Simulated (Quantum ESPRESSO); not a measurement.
Geometry relaxation of CuPd (part 2 of 2)

Continued. System: CuPd (2 atoms in the cell). Method: Kohn-Sham DFT of a periodic cell, PBEsol, GBRV 1.5 PBEsol, no spin polarisation (Quantum ESPRESSO 7.5); cutoff 761.92 eV, 6×6×6 k-mesh, fermi-dirac of 0.05 eV. The structure derives from a Materials Project entry.

Geometry of the input (Å; fractional positions):
```
1.3546  0.7821  4.2611
-1.3546  0.7821  4.2611
0.0000  -1.5641  4.2611
Pd 0.5000  0.5000  0.5000
Cu 0.0000  0.0000  0.0000
```

**Output, continued**
```
   -94.7145 -52.2844 -52.2772 -52.2464 -33.2862 -33.0053 -32.9593  11.8157
    12.5483  13.3910  13.9281  14.1269  14.5694  14.9975  15.1762  15.6860
    16.9500  18.3947  19.9735  24.0846  26.1980  29.6747  32.1536  32.1852
    34.3159

          k =-0.2792-0.1612 0.1184 (  1292 PWs)   bands (ev):

   -94.7174 -52.2882 -52.2462 -52.2384 -33.0084 -32.9963 -32.9368   9.7284
    12.2818  13.5826  13.9540  14.2590  14.6007  14.6189  14.7192  15.3281
    15.3361  16.3828  19.0461  24.1532  31.7524  34.0936  34.1318  35.9846
    37.7685

          k =-0.2792-0.4837 0.1775 (  1286 PWs)   bands (ev):

   -94.7159 -52.2863 -52.2598 -52.2444 -33.1306 -32.9890 -32.9778  11.2020
    12.9383  13.2066  13.2983  14.2072  14.3043  14.9022  15.1859  15.2260
    15.9874  16.2949  20.3382  26.1251  28.0807  29.2670  31.8448  34.0622
    38.5033

          k =-0.2792 1.1286-0.1184 (  1299 PWs)   bands (ev):

   -94.7145 -52.2845 -52.2720 -52.2517 -33.2392 -33.0534 -32.9592  12.4661
    12.5816  13.4308  13.6557  13.8838  14.0858  15.1400  15.5082  15.6937
    16.0057  18.2900  21.9235  22.9621  27.7286  29.0319  29.9492  30.1953
    33.1385

          k =-0.2792 0.8061-0.0592 (  1296 PWs)   bands (ev):

   -94.7145 -52.2845 -52.2720 -52.2517 -33.2392 -33.0534 -32.9591  12.4007
    12.7354  13.0896  13.8453  13.9502  14.1573  14.9852  15.3547  15.6336
    16.1324  18.2024  22.3242  24.8549  27.1027  27.4389  27.8171  30.4120
    35.5939

          k =-0.2792 0.4837 0.0000 (  1280 PWs)   bands (ev):

   -94.7159 -52.2863 -52.2598 -52.2444 -33.1307 -32.9890 -32.9776  11.0573
    13.0436  13.1090  13.2996  14.3281  14.3295  14.8884  15.0151  15.0827
    16.0368  16.3877  22.2370  23.7836  28.5310  28.9480  32.5377  32.5744
    39.3798

          k =-0.5585-0.3224 0.2367 (  1287 PWs)   bands (ev):

   -94.7155 -52.2857 -52.2669 -52.2438 -33.1942 -32.9825 -32.9714  11.3799
    12.1698  12.8029  14.2359  14.5373  14.5963  15.1546  15.3867  15.8296
    16.0592  16.4403  19.6085  25.9870  27.4807  28.7339  30.6998  35.3971
    36.7082

          k =-0.5585 1.2898-0.0592 (  1295 PWs)   bands (ev):

   -94.7145 -52.2845 -52.2721 -52.2517 -33.2388 -33.0534 -32.9589  11.9211
    12.3396  12.9226  13.8494  14.5188  14.7481  15.0789  15.7480  15.9297
    16.2982  18.0214  21.0251  23.8085  25.9498  26.9992  30.3267  33.7754
    35.6448

          k =-0.5585 0.9673 0.0000 (  1302 PWs)   bands (ev):

   -94.7140 -52.2839 -52.2651 -52.2651 -33.1756 -33.1753 -32.9527  12.7015
    13.0848  13.2511  13.3313  13.7120  14.4215  15.2232  15.3120  15.7741
    16.2201  21.2006  21.3131  22.8521  24.7279  26.8047  30.0840  30.1140
    34.4209

          k = 0.8377 0.4837-0.3551 (  1286 PWs)   bands (ev):

   -94.7145 -52.2845 -52.2773 -52.2465 -33.2856 -33.0052 -32.9587  11.4295
    11.7778  12.7226  14.0890  14.4541  15.6752  15.9602  16.3584  16.6072
    16.7934  16.9778  19.4551  22.1973  26.1312  29.2014  30.2878  35.6223
    35.7779

          k =-0.0000-0.0000 0.1775 (  1261 PWs)   bands (ev):

   -94.7184 -52.2894 -52.2358 -52.2358 -33.0089 -32.9139 -32.9139   9.0682
    11.7404  13.9054  13.9054  14.4214  14.4255  14.4255  15.2875  15.2875
    16.2676  16.2790  16.2790  24.6012  34.7956  36.9524  36.9731  36.9731
    39.6265

          k =-0.0000-0.3224 0.2367 (  1285 PWs)   bands (ev):

   -94.7174 -52.2881 -52.2462 -52.2384 -33.0083 -32.9968 -32.9369  10.0568
    12.3208  13.5101  14.0687  14.4086  14.4416  14.6813  14.7722  14.9649
    15.4502  15.8941  18.1247  26.0975  30.8349  35.3108  35.5719  36.1973
    37.7181

          k =-0.0000 1.2898-0.0592 (  1293 PWs)   bands (ev):

   -94.7155 -52.2857 -52.2669 -52.2438 -33.1944 -32.9826 -32.9719  11.7349
    12.2936  13.6465  13.7120  14.0280  14.7354  14.8846  15.2100  15.6297
    15.9228  16.2073  19.7781  24.4649  29.1164  31.6890  32.5131  34.0476
    35.3714

          k =-0.0000 0.9673 0.0000 (  1303 PWs)   bands (ev):

   -94.7145 -52.2845 -52.2772 -52.2465 -33.2861 -33.0053 -32.9591  11.7366
    12.2303  13.1511  14.0503  14.5510  14.5579  15.0754  15.6387  15.7282
    16.9546  18.3733  19.6114  23.4049  27.4003  28.2540  30.8830  33.5083
    35.0064

          k =-0.0000 0.6449 0.0592 (  1292 PWs)   bands (ev):

   -94.7155 -52.2857 -52.2669 -52.2438 -33.1944 -32.9825 -32.9714  11.3773
    12.4077  12.8412  14.1479  14.3940  14.5159  14.7175  15.3141  15.8417
    15.9958  16.3395  22.0248  24.6089  26.1698  28.7768  31.5762  34.7192
    37.1877

          k =-0.2792-0.1612 0.2959 (  1281 PWs)   bands (ev):

   -94.7174 -52.2881 -52.2462 -52.2384 -33.0083 -32.9970 -32.9368  10.2690
    12.1967  13.6445  13.7927  14.3118  14.3926  14.6718  14.7135  15.1239
    15.5503  16.3088  17.2718  27.0737  31.8102  33.7702  34.3157  36.0242
    37.0594

          k =-0.2792 1.4510 0.0000 (  1293 PWs)   bands (ev):

   -94.7159 -52.2863 -52.2598 -52.2444 -33.1305 -32.9890 -32.9782  11.5586
    12.8908  13.0485  13.3369  14.1503  14.3224  14.9215  15.3356  15.5826
    15.9704  16.1630  18.3667  27.8398  28.7497  29.5551  32.5724  35.4445
    36.1716

          k =-0.2792 1.1286 0.0592 (  1300 PWs)   bands (ev):

   -94.7145 -52.2845 -52.2721 -52.2517 -33.2390 -33.0534 -32.9591  12.1506
    12.4479  13.1967  13.6943  14.3386  14.5423  14.9138  15.5852  15.9118
    16.2698  18.5702  20.3570  22.6998  26.8330  30.1099  30.9421  31.6675
    33.6139

          k =-0.2792 0.8061 0.1184 (  1300 PWs)   bands (ev):

   -94.7145 -52.2845 -52.2720 -52.2517 -33.2391 -33.0534 -32.9589  12.1508
    12.4446  13.0026  13.8899  14.3078  14.6676  14.7482  15.5383  15.7030
    16.2167  18.1118  22.0729  25.0725  26.2425  26.7315  27.8597  31.9359
    37.5330

          k = 1.1170 0.6449-0.2959 (  1288 PWs)   bands (ev):

   -94.7155 -52.2857 -52.2669 -52.2438 -33.1941 -32.9825 -32.9717  11.5840
    12.0279  12.8713  14.2941  14.4579  14.5816  15.4072  15.5307  16.1017
    16.3003  16.5481  17.4404  25.3192  29.8418  30.6032  30.6188  35.0502
    36.5293

          k = 1.1170 0.3224-0.2367 (  1298 PWs)   bands (ev):

   -94.7145 -52.2845 -52.2721 -52.2517 -33.2388 -33.0534 -32.9590  11.9178
    12.3580  12.9746  13.7971  14.5144  14.7544  15.1322  15.6596  15.8970
    16.5704  18.4592  19.8688  23.0538  26.1054  28.3591  31.8613  33.3857
    36.1204

          k = 1.1170-0.0000-0.1775 (  1308 PWs)   bands (ev):

   -94.7140 -52.2839 -52.2651 -52.2651 -33.1756 -33.1753 -32.9527  12.7043
    13.0814  13.2790  13.2831  13.7521  14.3968  15.2492  15.2654  15.8252
    16.1964  21.0389  21.4914  22.9185  24.4558  27.9454  27.9520  32.5319
    32.6415

          k = 0.8377 0.4837-0.1775 (  1293 PWs)   bands (ev):

   -94.7145 -52.2845 -52.2773 -52.2465 -33.2858 -33.0052 -32.9589  11.5452
    11.8790  12.8332  14.2108  14.3466  15.3402  15.6748  15.8962  16.1715
    16.9674  17.8382  19.3012  22.6074  26.7022  29.2917  29.6537  34.5958
    36.6418

          k =-0.0000-0.0000 0.3551 (  1288 PWs)   bands (ev):

   -94.7184 -52.2892 -52.2358 -52.2358 -33.0101 -32.9139 -32.9139   9.8187
    11.5592  14.0304  14.0304  14.1702  14.5841  14.5841  14.7561  15.2124
    15.2124  15.9917  15.9917  27.5911  34.9332  35.2779  37.7454  37.7454
    38.2666

          k =-0.0000 1.6122 0.0592 (  1293 PWs)   bands (ev):

   -94.7174 -52.2880 -52.2462 -52.2384 -33.0083 -32.9976 -32.9369  10.8301
    12.0633  13.4866  13.7088  14.2530  14.6095  14.7083  14.8500  15.1198
    15.1521  15.8244  16.9222  29.3984  30.8423  34.4693  34.6732  35.8557
    37.1507

          k =-0.0000 1.2898 0.1184 (  1299 PWs)   bands (ev):

   -94.7155 -52.2857 -52.2669 -52.2438 -33.1942 -32.9825 -32.9720  11.8123
    12.0216  13.1603  14.1908  14.3006  14.5413  15.3928  15.7114  15.7975
    15.9056  16.1672  17.9661  24.7331  31.2851  31.4281  32.3037  33.0658
    35.8836

          k = 1.3962 0.8061-0.2367 (  1291 PWs)   bands (ev):

   -94.7174 -52.2880 -52.2462 -52.2384 -33.0083 -32.9977 -32.9369  11.1187
    11.8129  13.4465  13.5970  14.2964  14.6193  14.6670  14.8270  14.9263
    15.7354  16.0508  16.2669  30.2605  31.4945  33.2692  34.0092  35.1936
    37.4103

          k = 1.3962 0.4837-0.1775 (  1296 PWs)   bands (ev):

   -94.7159 -52.2862 -52.2598 -52.2444 -33.1304 -32.9891 -32.9784  11.8082
    12.7936  12.9974  13.2753  14.2366  14.3519  15.0609  15.2507  15.4180
    16.1100  16.8742  16.9694  28.1077  28.2020  32.9193  32.9466  33.7066
    34.9008

          k = 0.0000 0.0000-0.5326 (  1292 PWs)   bands (ev):

   -94.7184 -52.2892 -52.2358 -52.2358 -33.0106 -32.9140 -32.9140  10.7948
    10.8867  13.7702  14.1040  14.1040  14.3925  14.6672  14.6672  15.2095
    15.2095  15.7991  15.7991  30.1757  32.4308  35.3048  38.3039  38.3039
    38.3977

     the Fermi energy is    16.8409 ev

!    total energy              =    -602.16919050 Ry
     estimated scf accuracy    <          3.6E-11 Ry
     smearing contrib. (-TS)   =      -0.00053195 Ry
     internal energy E=F+TS    =    -602.16865855 Ry

     The total energy is F=E-TS. E is the sum of the following terms:
     one-electron contribution =    -327.48154453 Ry
     hartree contribution      =     188.71159179 Ry
     xc contribution           =     -69.54324805 Ry
     ewald contribution        =    -393.85545775 Ry

     convergence has been achieved in  14 iterations

     negative rho (up, down):  7.748E-02 0.000E+00

     Forces acting on atoms (cartesian axes, Ry/au):

     atom    1 type  1   force =    -0.00000000   -0.00000000    0.00000000
     atom    2 type  2   force =     0.00000000    0.00000000   -0.00000000

     Total force =     0.000000     Total SCF correction =     0.000000

     Computing stress (Cartesian axis) and pressure

     negative rho (up, down):  7.748E-02 0.000E+00
          total   stress  (Ry/bohr**3)                   (kbar)     P=      -57.51
  -0.00039684  -0.00000000   0.00000000          -58.38       -0.00        0.00
   0.00000000  -0.00039684  -0.00000000            0.00      -58.38       -0.00
   0.00000000  -0.00000000  -0.00037912            0.00       -0.00      -55.77

     BFGS Geometry Optimization
     Energy error            =      9.9E-59 Ry
     Gradient error          =      7.0E-30 Ry/Bohr

     bfgs converged in   1 scf cycles and   0 bfgs steps
     (criteria: energy <  1.0E-05 Ry, force <  4.0E-04 Ry/Bohr)

     End of BFGS Geometry Optimization

     Final energy             =    -602.1691904990 Ry
Begin final coordinates

ATOMIC_POSITIONS (crystal)
Pd               0.5000000000        0.5000000000        0.5000000000
Cu               0.0000000000        0.0000000000        0.0000000000
End final coordinates

=------------------------------------------------------------------------------=
   JOB DONE.
=------------------------------------------------------------------------------=
```

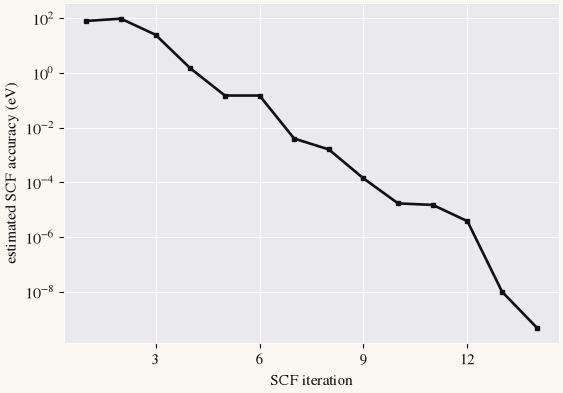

Fig. 1: Convergence of the self-consistent field: estimated SCF accuracy against the iteration. The field takes 14 iterations in all.

**Results in brief**

```json
{"quantity": "outcome", "value": "converged"}
{"quantity": "space group (tolerance 0.01 Å)", "value": "R-3m (166)"}
{"quantity": "electrons treated", "value": "35"}
{"quantity": "free energy", "value": "−8192.9292 eV"}
{"quantity": "Fermi energy", "value": "16.841 eV"}
{"quantity": "gap on the k-point mesh", "value": "none (metallic)"}
{"quantity": "pressure", "value": "−5.75 GPa"}
{"quantity": "final volume", "value": "27.08 Å³"}
{"quantity": "largest force (length of the vector)", "value": "under 0.001 eV/Å"}
{"quantity": "wall time", "value": "35 s (CPU time 71 s)"}
{"quantity": "peak memory", "value": "0.24 GiB"}
```

**Remarks**

Notes on the run: negative rho. Points of doubt noted for this run: coarse mesh. The cell is under a tension of 5.8 GPa at this level, so it is not at its volume of zero pressure.

Hardware: 2 MPI ranks of Arm Neoverse V1. The host was shared with other jobs.
